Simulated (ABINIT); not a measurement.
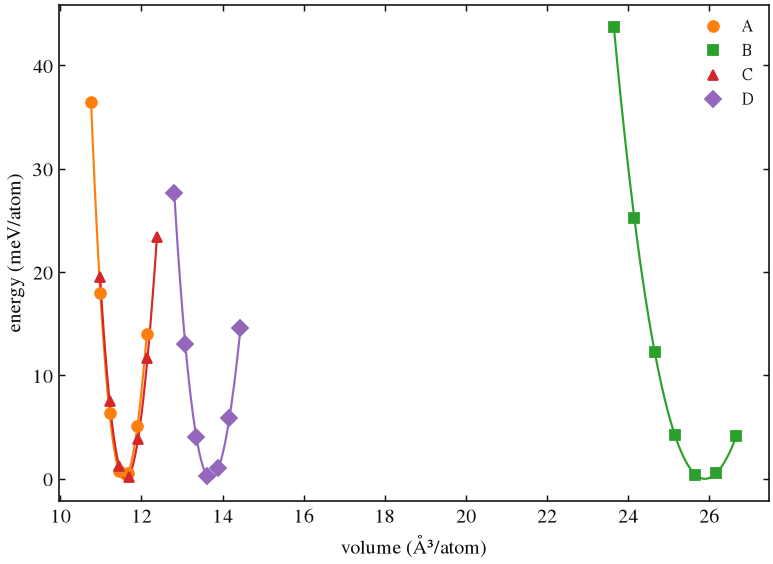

Plotted: energy against volume, with one curve for each compound, for BAs, BP, GaN and InP (all in space group F-43m (No. 216)). The labels are replaced by letters.

How it was computed, with ABINIT 10.8.3: plane-wave DFT, no spin polarisation; energies at scaled volumes of the given cell, shape and fractions fixed, counted from the fit's minimum, third-order Birch-Murnaghan fit. Level: revPBE with D3.

| setting | value |
| --- | --- |
| occupations | Fermi–Dirac |
| smearing width | 0.05 eV |
| potentials | JTH PAW PBE v2.0 |

Question: Which letter stands for which compound?

Answer: A: GaN; B: InP; C: BP; D: BAs.

Caveats: pressures at fixed basis lie under the slope of the energies; the cutoff is too low for a sound stress, which is left out (GaN, InP).

Timing: 4 timed runs behind this (revPBE+D3 equation of state; inputs of 2 atoms) took 51 s to 2.1 min of wall time each, on one thread of Arm Neoverse V1 or Arm Neoverse V2. Launch command: `abinit run.abi > log 2>&1`. The hosts were shared with other jobs.
